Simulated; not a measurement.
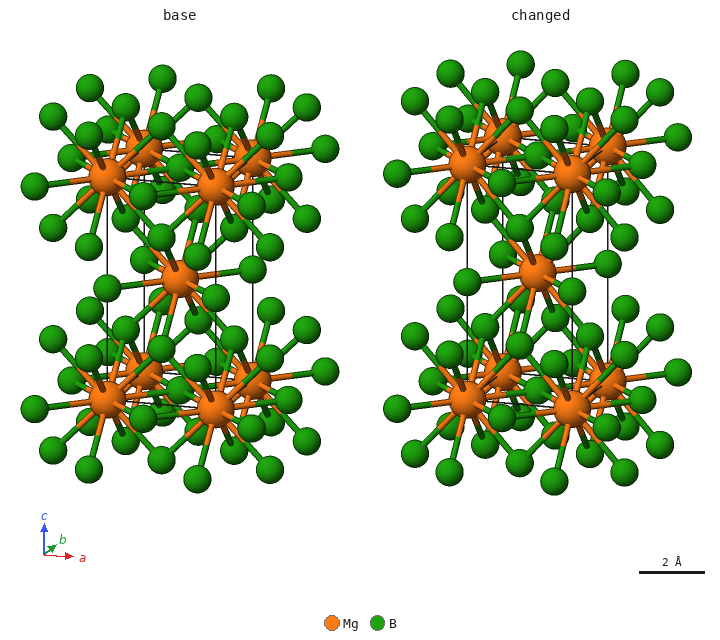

Left: a symmetric starting cell of MgB3 (made from another compound by putting B in place of Al). Right: the same structure after one change, at the same scale. The picture is a ball-and-stick view of the conventional cell (2 times the calculation's cell), seen slightly off an axis. Lengths and directions refer to the drawn axes.

All numbers below come from DFT PBEsol, scalar-relativistic, plane waves, PAW. Settings: plane-wave cutoff 420 eV; k-point mesh 18 × 18 × 18; occupations gaussian; smearing width 0.1 eV; no spin polarisation.

What was changed?

The cell is strained by +5.6 % along c and −3.4 % across it (volume −1.4 %), the atoms keeping their fractional coordinates. No relaxation follows. The starting cell wasn't computed here and needn't be at equilibrium, so the pressure needn't be due to the change alone.

And its effect?

Near-neighbour distances before and after: B–Mg 2.517 → 2.425 to 2.551 Å. The space group stays I4/mmm (No. 139). The pressure is −21.4 GPa (not all of it need come from the change, since the unchanged cell can be under pressure at this level too). The principal stresses (compression positive) are −21.6 GPa along c and −21.4 GPa across it. All forces vanish by symmetry.

The PBEsol single point behind this (4 atoms in its input) took 16 s of wall time on one thread (processor not recorded). Launch command: `dft run input.yaml --threads 1 --pin off --max-ram 1331MiB --backend cpu --events-out ev --progress --plain --runs-dir out`. The program was a development build.
